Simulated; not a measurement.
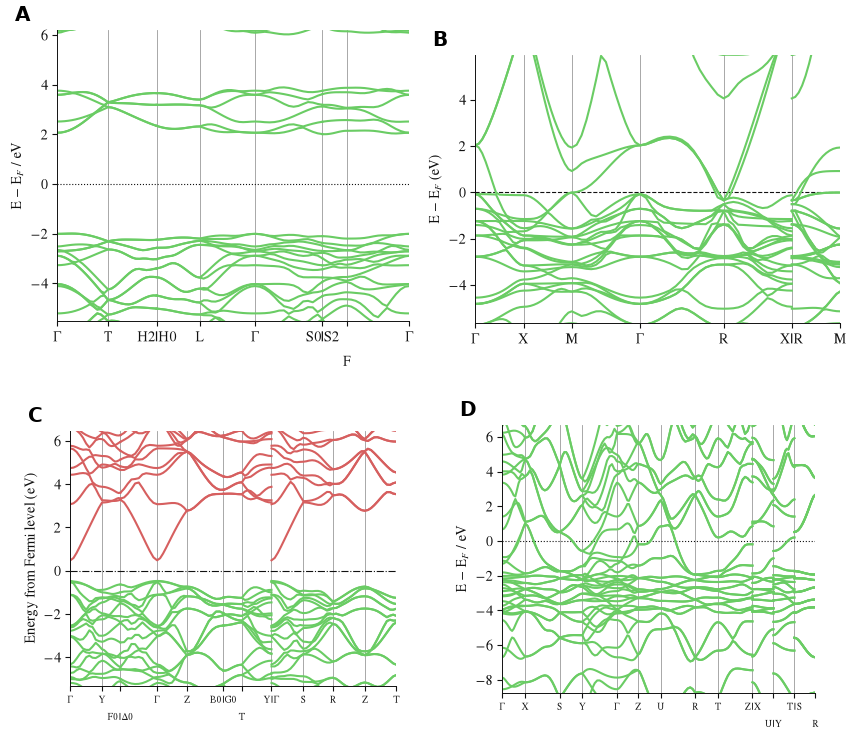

Four computed band structures (energies from the Fermi level, put mid-gap where there is a gap).

Question: Match each plot to its system.
1. LiNbO3, space group R3c, 10 atoms in the cell; r2SCAN, the program
2. AlIn2N3, space group Cmc2_1, 12 atoms in the cell; PBEsol, the program
3. Cu3Pt, space group Pm-3m (No. 221), 4 atoms in the cell; r2SCAN, the program
4. SiNi, space group Pnma (No. 62), 8 atoms in the cell; PBEsol, no spin polarisation, the program

Answer: A is 1 (LiNbO3: gap 4.0 eV, path Γ–T–H2|H0–L–Γ–S0|S2–F–Γ); B is 3 (Cu3Pt: metal, path Γ–X–M–Γ–R–X|R–M); C is 2 (AlIn2N3: gap 1.0 eV, path Γ–Y–F0|Δ0–Γ–Z–B0|G0–T–Y|Γ–S–R–Z–T); D is 4 (SiNi: metal, path Γ–X–S–Y–Γ–Z–U–R–T–Z|X–U|Y–T|S–R).

Time and hardware: 4 timed runs behind this (inputs of 4 to 12 atoms) took 1.7 to 4.1 min of wall time each, on 1 to 2 threads of various Arm Neoverse and Intel Xeon processors. The hosts were shared, and the program was a development build.
